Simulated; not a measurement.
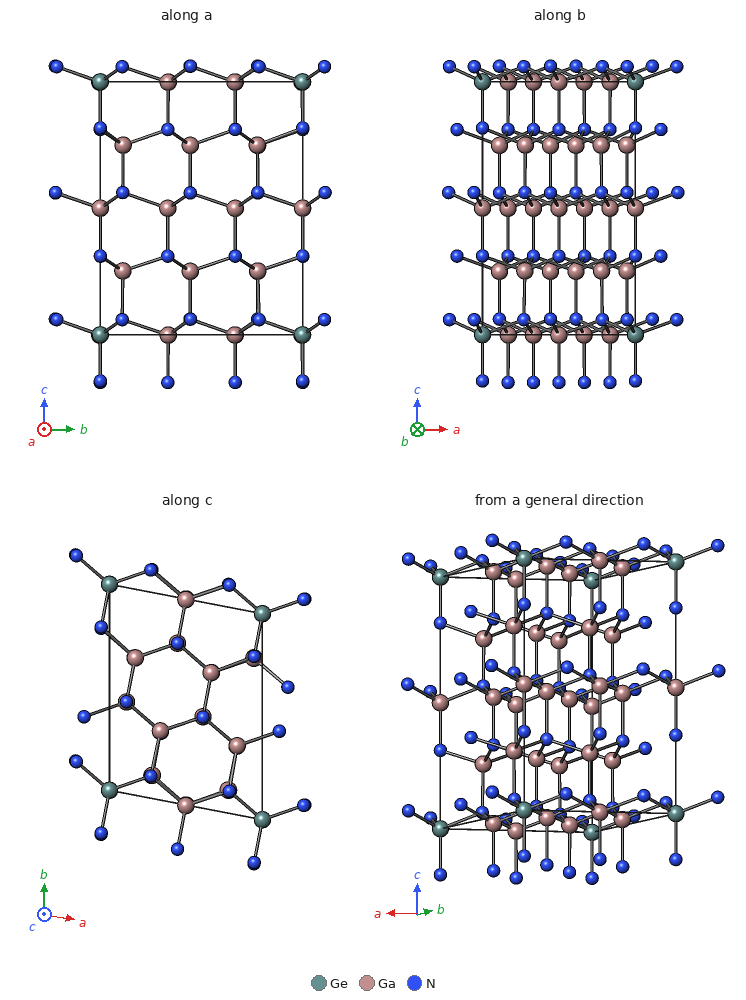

We look at a ball-and-stick model of the crystal along the a axis, along the b axis, along the c axis and from a general direction. The cell (the run's own, in a reduced setting) is drawn as a box. Some neighbours outside the box are added.

The lattice constants are a = 6.36 Å, b = 8.41 Å, c = 10.33 Å, α = 90.00°, β = 90.00°, γ = 100.89°.

The composition is Ga$_{23}$GeN$_{24}$.

Q: What is Ga bonded to?

A: Each Ga has four N in a tetrahedral arrangement at about 1.9 to 2.0 Å.

Q: What lies around Ge?

A: Four N in a tetrahedral arrangement at about 1.9 Å.

Q: Describe the bonded network.

A: The bonds build a three-dimensional framework.

Its origin is a structure as deposited in the Crystallography Open Database, repeated into a supercell with a point defect put in. The atoms were relaxed in a fixed cell with DFT, PBE, plane-wave PAW, scalar-relativistic.

At this level of theory the cell isn't at rest (compressed, at 8 GPa), so its distances can differ from those at equilibrium, the more so the softer the solid.

Run time: the run behind this (48 atoms in its input) took 8.1 min (wall time) on 4 threads of Arm Neoverse V1, with a peak memory of 4.3 GiB. Launch command: `dft run input.yaml --threads 4 --pin off --max-ram 8192MiB --backend cpu --events-out ev --progress --plain --runs-dir out`. The host was shared with other jobs. The program was a development build.
